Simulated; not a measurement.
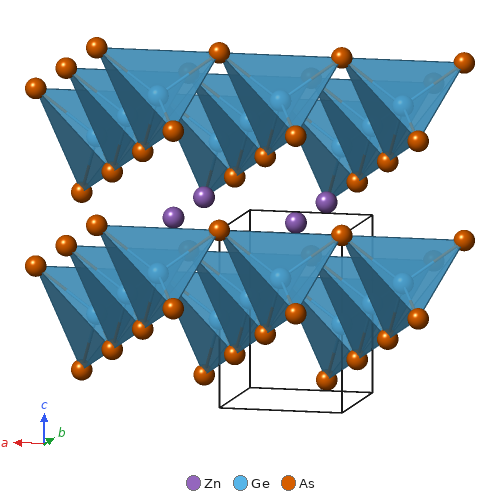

Polyhedra are drawn about Ge (bonds: As–Ge below 2.8 Å); other atoms are plain spheres.

ZnGeAs₂ (space group P-4m2, No. 115). Coordinates: the geometry relaxed at fixed volume with DFT r2SCAN, scalar-relativistic, plane waves, PAW.

Sharing among the drawn polyhedra:

| site | polyhedron | corner-sharing neighbours | edge-sharing | face-sharing | bond (Å) |
| --- | --- | --- | --- | --- | --- |
| Ge | GeAs4 tetrahedron | 4 | 0 | 0 | 2.49 |

They form layers of corner-sharing tetrahedra parallel to (001). Their corner atoms also have Zn as close neighbours (those links are not drawn).

Run time: the r2SCAN fixed-volume relaxation behind this (4 atoms in its input) took 95 s of wall time on one thread of Intel Xeon 6975P-C (Granite Rapids). The host was shared, and the program was a development build.
